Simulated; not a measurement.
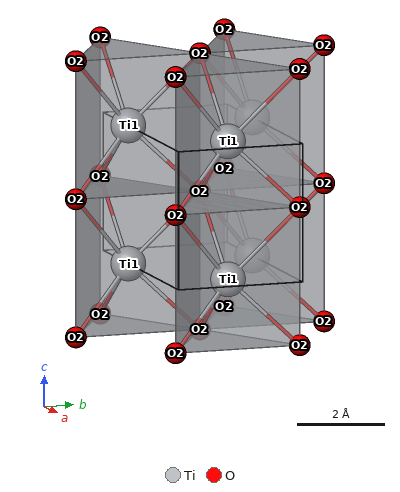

Figure 1. The structure as given in the input (polyhedral view of the cell 2 times as large as that of the calculation, set on its symmetry axes, seen slightly off an axis; polyhedra are completed across the faces of the cell; atoms are numbered from 1 in the order of the input).

**Two runs on TiO**

System: TiO (Cm, 2 atoms in the cell).
Method of run 1: DFT PBEsol, scalar-relativistic, plane waves, PAW, no spin polarisation.

The structure derives from an entry of the Crystallography Open Database. Text and figures count atoms from 1; the logs count them from 0 in places.

## Input, run 1
```yaml
crystal:
  lattice:
    - [3.0309987015, 0.0, 0.0]
    - [-1.5154993507, 2.6249218743, 0.0]
    - [0.0, 0.0, 3.2377]
  atoms:
    - { symbol: Ti, position: [0.6666666667, 0.3333333333, 0.0] }
    - { symbol: O, position: [0.0380963719, 0.0761927439, 0.4691138771] }
basis:
  ecutwfc: 420
kpoints:
  mp_grid: { grid: [18, 18, 14] }
hamiltonian:
  xc: pbesol
scf:
  occupations: { method: gaussian, width: 0.15 }
output:
  forces: true
  stress: true
  eigenvalues: true
```

Command:
```bash
dft run input.yaml --threads 1 --pin off --max-ram 2560MiB --backend cpu --events-out ev --progress --plain --runs-dir out
```

Hardware: 1 thread of Intel Xeon @ 2.50GHz (Skylake/Cascade Lake), 189 GiB of memory available, shared host.

## Output, shortened to warnings, some set-up lines, iterations and results (run 1)
```
Basis set: ecut = 420 eV, 503 PW (Γ), exchange–correlation on 48×48×48 points (8 copies of the dense FFT grid, shifted against one another)
Symmetry: 2 space group operations
k-points: 1208 of 4536 (time reversal used)
Initial density: superposition of atomic densities (neutral atoms: chi_scale 0, normalization atom), corrected by the library's trained network
[...]
SCF iter   1: F=—  HF=-3036.156267 eV  |F-HF|=—  |Δ(HF+E_count)|=         —  Δρ=1.70e-2  dr2=5.34e-2  ethr=1.77e-3  ⟨swp⟩=4.2  Hψ=66850  notcnv=0
SCF iter   2: F=—  HF=-3036.142188 eV  |F-HF|=—  |Δ(HF+E_count)|=   1.41e-2  Δρ=3.76e-3  dr2=1.50e-3  ethr=2.97e-4  ⟨swp⟩=2.5  Hψ=35315  notcnv=0
SCF iter   3: F=—  HF=-3036.142123 eV  |F-HF|=—  |Δ(HF+E_count)|=   6.45e-5  Δρ=1.75e-3  dr2=3.20e-4  ethr=8.35e-6  ⟨swp⟩=2.6  Hψ=24505  notcnv=0
SCF iter   4: F=—  HF=-3036.142196 eV  |F-HF|=—  |Δ(HF+E_count)|=   7.26e-5  Δρ=7.78e-4  dr2=7.04e-5  ethr=1.78e-6  ⟨swp⟩=1.0  Hψ=15704  notcnv=0
SCF iter   5: F=—  HF=-3036.142201 eV  |F-HF|=—  |Δ(HF+E_count)|=   5.07e-6  Δρ=1.69e-4  dr2=3.25e-6  ethr=3.91e-7  ⟨swp⟩=1.1  Hψ=16319  notcnv=0
SCF iter   6: F=-3036.142202 eV  HF=-3036.142202 eV  |F-HF|=1.23e-8  |Δ(HF+E_count)|=   6.37e-7  Δρ=1.90e-5  dr2=3.73e-8  ethr=5.56e-10  ⟨swp⟩=3.4  Hψ=60405  notcnv=0
SCF 1 converged in 6 iterations: F = -3036.142202 eV  dr2 = 3.73e-8
SCF converged after 6 iterations
Free energy (F): -3036.142202 eV
Harris-Foulkes:  -3036.142202 eV  (|F-HF|=1.23e-8)
Internal energy: -3036.141377 eV  (E = F + TS)
E sigma→0 (E₀):  -3036.141789 eV
Entropy (-TS):   -0.000825 eV (-0.412 meV/atom)
Fermi energy:    11.660603 eV
--- Per-component energies (eV) ---
  E_band       = -180.198471
  E_kinetic    = 438.399679
  E_local      = -1113.114976  (includes V_loc(G=0)·N_el)
  E_nonlocal   = 57.323232
  E_hartree    = 426.620054
  E_xc         = -167.310050
  E_vxc        = -212.051059  (∫ρ·V_xc dr)
  E_paw        = -1173.326117  (= ΣΔE_a)
  E_vpaw       = -203.999482  (= ΣTr[D̂ρ^β])
  E_aug_tail   = 0.002488  (compensation charges beyond the density's cutoff)
  E_ewald      = -1504.910359
  E_core_change = 0.174672  (= ΣΔE_core)
  E_smearing   = -0.000825  (= −TS)
  E_closure    = 0.000000  (closes the sum)
  Σ components = -3036.142202   (vs F -3036.142202, Δ=0.00e0)
--- Forces (eV/Å), atoms counted from 1 ---
  atom   1  Ti     0.00000000     0.35085264     0.00908089
  atom   2  O     -0.00000000    -0.35081450    -0.00898837
  max |Σ_I F_I| component: 9.25e-5 eV/Å
--- Stress (GPa, compression-positive) ---
      -38.719793       0.000000      -0.000000
        0.000000     -25.927379      -1.278049
       -0.000000      -1.278047     -50.387040
  P = ⅓ Tr σ = -38.3447 GPa (-383.447 kbar)
```

For run 2 the input was changed thus:
```diff
+  ecutrho_ratio: 6
+  dispersion: d4
```

How does run 2 compare with run 1?

The total energies belong to different models, so their difference says nothing on which is more stable or more accurate. The pressure goes from −38.34 to −39.60 GPa. The number of SCF iterations is the same.

## Output, shortened to warnings, some set-up lines, iterations and results (run 2)
```
Basis set: ecut = 420 eV, 503 PW (Γ), exchange–correlation on 50×50×54 points (8 copies of the dense FFT grid, shifted against one another)
Symmetry: 2 space group operations
k-points: 1208 of 4536 (time reversal used)
Initial density: superposition of atomic densities (neutral atoms: chi_scale 0, normalization atom), corrected by the library's trained network
[...]
SCF iter   1: F=—  HF=-3036.369579 eV  |F-HF|=—  |Δ(HF+E_count)|=         —  Δρ=1.70e-2  dr2=5.34e-2  ethr=1.77e-3  ⟨swp⟩=4.2  Hψ=66854  notcnv=0
SCF iter   2: F=—  HF=-3036.355469 eV  |F-HF|=—  |Δ(HF+E_count)|=   1.41e-2  Δρ=3.79e-3  dr2=1.50e-3  ethr=2.97e-4  ⟨swp⟩=2.5  Hψ=35316  notcnv=0
SCF iter   3: F=—  HF=-3036.355398 eV  |F-HF|=—  |Δ(HF+E_count)|=   7.12e-5  Δρ=1.77e-3  dr2=3.20e-4  ethr=8.36e-6  ⟨swp⟩=2.6  Hψ=24483  notcnv=0
SCF iter   4: F=—  HF=-3036.355468 eV  |F-HF|=—  |Δ(HF+E_count)|=   7.05e-5  Δρ=7.84e-4  dr2=7.05e-5  ethr=1.78e-6  ⟨swp⟩=1.0  Hψ=15704  notcnv=0
SCF iter   5: F=—  HF=-3036.355478 eV  |F-HF|=—  |Δ(HF+E_count)|=   9.76e-6  Δρ=1.70e-4  dr2=3.26e-6  ethr=3.91e-7  ⟨swp⟩=1.1  Hψ=16303  notcnv=0
SCF iter   6: F=-3036.355479 eV  HF=-3036.355479 eV  |F-HF|=1.21e-8  |Δ(HF+E_count)|=   6.23e-7  Δρ=1.92e-5  dr2=3.74e-8  ethr=5.56e-10  ⟨swp⟩=3.4  Hψ=60403  notcnv=0
SCF 1 converged in 6 iterations: F = -3036.355479 eV  dr2 = 3.74e-8
SCF converged after 6 iterations
Free energy (F): -3036.355479 eV
Harris-Foulkes:  -3036.355479 eV  (|F-HF|=1.21e-8)
Internal energy: -3036.354654 eV  (E = F + TS)
E sigma→0 (E₀):  -3036.355066 eV
Entropy (-TS):   -0.000825 eV (-0.412 meV/atom)
Fermi energy:    11.660604 eV
--- Per-component energies (eV) ---
  E_band       = -180.198459
  E_kinetic    = 438.399675
  E_local      = -1113.112982  (includes V_loc(G=0)·N_el)
  E_nonlocal   = 57.323225
  E_hartree    = 426.620040
  E_xc         = -167.310053
  E_vxc        = -212.051059  (∫ρ·V_xc dr)
  E_paw        = -1173.326112  (= ΣΔE_a)
  E_vpaw       = -203.999476  (= ΣTr[D̂ρ^β])
  E_aug_tail   = 0.000519  (compensation charges beyond the density's cutoff)
  E_ewald      = -1504.910359
  E_disp       = -0.213279  (pairwise vdW)
  E_core_change = 0.174672  (= ΣΔE_core)
  E_smearing   = -0.000825  (= −TS)
  E_closure    = 0.000000  (closes the sum)
  Σ components = -3036.355479   (vs F -3036.355479, Δ=0.00e0)
--- Forces (eV/Å), atoms counted from 1 ---
  atom   1  Ti     0.00000000     0.34504341     0.01619555
  atom   2  O     -0.00000000    -0.34500466    -0.01610316
  max |Σ_I F_I| component: 9.24e-5 eV/Å
--- Stress (GPa, compression-positive) ---
      -39.953095       0.000000      -0.000000
        0.000000     -27.082836      -1.253299
       -0.000000      -1.253297     -51.751011
  P = ⅓ Tr σ = -39.5956 GPa (-395.956 kbar)
```

## The two runs side by side

| quantity | run 1 | run 2 |
| --- | --- | --- |
| outcome | converged | converged |
| free energy per atom (eV) | −1518.0711 | −1518.1777 |
| energy per atom, smearing taken to zero (eV) | −1518.0709 | −1518.1775 |
| pressure (GPa) | −38.34 | −39.60 |
| largest force (eV/Å) | 0.351 | 0.345 |
| SCF iterations | 6 | 6 |
| irreducible k-points | 1208 | 1208 |
| plane waves at Γ | 503 | 503 |
| wall time (shared host) | 61 s | 66 s |
